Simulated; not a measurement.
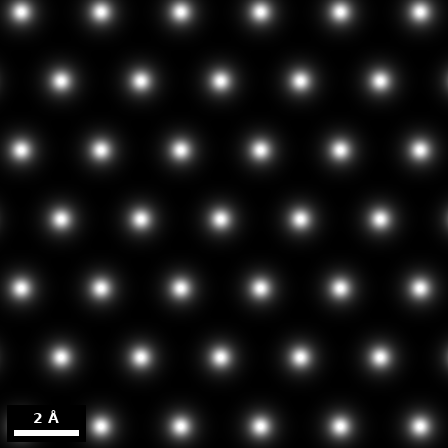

Projected-potential map of InAs. Computed as the sum of neutral-atom potentials (tabulated electron scattering factors, B = 0.8 Å²) projected along the beam and smoothed by 0.25 Å; brighter is more positive.

### What two-dimensional lattice does the image show, and how large is its cell?

The pattern repeats on a hexagonal net with a repeat of 2.5 Å.

### Which plane group does this projection have?

p6mm: sixfold points with mirror lines through them.

### How many columns does the smallest repeating cell hold, and how many levels of brightness?

1 column in the primitive cell of 5.4 Å², all of one brightness.

The crystal is InAs (F-43m, No. 216) seen along [111]. Atomic positions: a calculation's input that goes back to an entry of the Crystallography Open Database (an earlier step may have relaxed or displaced it).

The PBEsol single point behind this (2 atoms in its input) took 8.1 s (wall time) on 4 threads of Intel Xeon at 2.5 GHz (Skylake/Cascade Lake), with a peak memory of 0.43 GiB. The host was shared, and the program was a development build.
